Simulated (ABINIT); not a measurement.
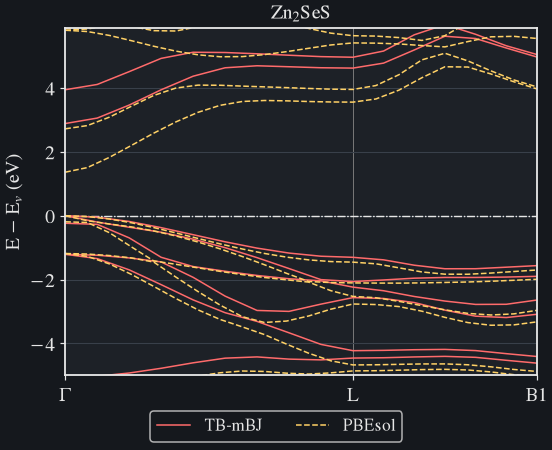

Band structures of Zn2SeS, space group R3m, 4 atoms in the primitive cell (a = 3.907 Å, c = 19.151 Å (hexagonal axes)), by two methods on the same cell. Each is counted from its own valence-band top.

Q: How do the methods compare?

A: TB-mBJ gives a gap of 2.88 eV along the path and PBEsol gives a gap of 1.36 eV along the path.

Settings. TB-mBJ: JTH PAW LDA v2.0, no spin polarisation, no spin-orbit coupling, 6×6×6 k mesh, 707 eV cutoff, Fermi-Dirac smearing of 0.05 eV (ABINIT 10.8.3 (patched build)). PBEsol: JTH PAW PBE v2.0, no spin polarisation, no spin-orbit coupling, 8×8×8 k mesh, 599 eV cutoff, Fermi-Dirac smearing of 0.05 eV (ABINIT 10.8.3 (patched build)).

In reduced coordinates of the cell that was run, L is (0.5, 0, 0) and B1 is (0.5, 0.187, −0.187). Bands are joined in order of energy. The PAW data sets were made with another functional. Spin-orbit coupling is left out, which matters for Se. The cell comes from a database of computed structures, and whether it is the stable form of this composition wasn't checked. LDA, GGA and most meta-GGA functionals understate gaps. TB-mBJ: the constant c of TB-mBJ comes from the pseudo density here, which moves gaps by up to 0.3 eV between sets of potentials.

Wall times with 4 atoms in the input: PBEsol band structure, 3.8 min; TB-mBJ band structure, 13 min. They ran on 4 MPI ranks of Arm Neoverse V2. Launch command: `mpirun --bind-to none -np 4 abinit run.abi > log 2>&1`. The times give a sense of scale, and aren't a controlled comparison. The hosts were shared, so the times are rough.
